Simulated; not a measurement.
System: zincblende AlAs, space group F-43m (No. 216), 2 atoms in the primitive cell, in a cell relaxed beforehand; cubic a = 5.678 Å. Here all lengths are changed by ±0.5 %, and the atoms are carried along without relaxing. Method: r2SCAN, built-in PAW set, no spin polarisation, no spin-orbit coupling, 8×8×8 k mesh, 500 eV cutoff, fixed occupations.

Unstrained, the conduction levels that are followed lie 1.81 eV (X), 2.62 eV (L) and 2.63 eV (Γ) above the valence top at Γ.

Q: How will the band edges respond?

A: For each 1 % of strain: +44 meV at X, −125 meV at L and −256 meV at Γ. Over dlnV = 3 % that gives deformation potentials of +1.5 eV at X, −4.2 eV at L and −8.5 eV at Γ, against the valence top.

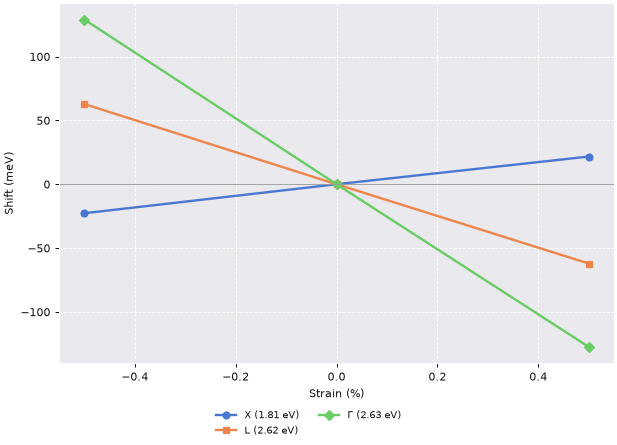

Shifts of the lowest conduction level at the points named, against the centre of the valence top at Γ (unstrained energies in the legend).

Spin-orbit coupling is left out, which matters for As. The PAW data sets were made with another functional. LDA, GGA and most meta-GGA functionals understate gaps.

Timing: 3 timed runs behind this (inputs of 2 atoms) took 5.9 to 7.2 s of wall time each, on one thread of Arm Neoverse V1. Launch command: `dft run input.yaml --threads 1 --pin off --max-ram 3072MiB --backend cpu --events-out ev --progress --plain --runs-dir out`. The hosts were shared with other jobs. The program was a development build.
